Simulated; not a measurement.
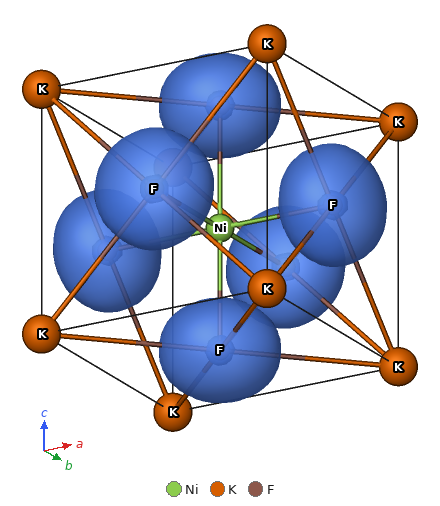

KNiF3. Isosurface of the ELF at 0.6 (blue), seen at an oblique angle. Core shells and regions of very low density are left out. Sticks mark near contacts.

Space group Pm-3m; computed pressure about 2 GPa in this cell; spin-polarised.

Method: Kohn-Sham DFT of a periodic cell, PBE0, built-in PAW.

```
Ni K F
1.0
     4.00000    0.00000    0.00000
     0.00000    4.00000    0.00000
     0.00000    0.00000    4.00000
Ni K F
1 1 3
Direct
  0.50000 0.50000 0.50000
  0.00000 0.00000 0.00000
  0.50000 0.00000 0.50000
  0.00000 0.50000 0.50000
  0.50000 0.50000 0.00000
```

Question: Describe the localisation domains.

Answer: The ELF exceeds this value in three regions wrapped around F (the valence shell of each), counted in one cell of 5 atoms. Any copies at cell faces, edges or corners count once.

Values along the shortest contacts:
Ni–F (2.00 Å): the ELF peaks at about 0.80 in the valence shell of F, 0.6 Å from its nucleus, and is about 0.10 at the midpoint; no shared electron pair shows on this line. K–F (2.83 Å): the ELF is about 0 at the midpoint; a largely ionic contact.

The PBE0 band structure behind this (5 atoms in its input) took 2.5 min (wall time) on one NVIDIA H100 GPU, with 2 threads of AMD EPYC 7R13 (Zen 3). The host was shared with other jobs. The program was a development build.
